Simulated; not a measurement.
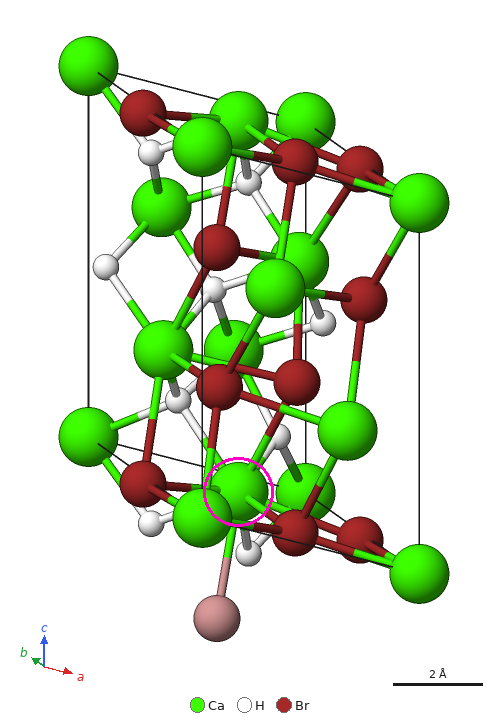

We look at a ball-and-stick model of the crystal slightly off an axis. The wireframe shows the unit cell. The neighbours of the ringed atom that lie outside the box are added in fainter colours.

Contacts drawn as bonds: Br–Ca up to 3.74 Å, Ca–H up to 2.74 Å (cut-off distances).

The composition is CaHBr.

What pseudo-symmetry does the cell have?

Answer. It is a distorted form of a primitive tetragonal structure, space group P4/nmm (No. 129) within 0.60 Å: PbFCl type.

Look at the ringed atom: what is it and what does it bond to?

Answer. It is a calcium atom, bonded to five Br and four H (about 3.0 to 3.7 Å to Br, 2.2 to 2.7 Å to H).

Starting structure: a structure as deposited in the Crystallography Open Database. The cell is a frame of a molecular-dynamics run on it. The program was used for an electronic-structure calculation on it.

At this level of theory the cell isn't at rest (forces up to 0.8 eV/Å), so its distances can differ from those at equilibrium, the more so the softer the solid.
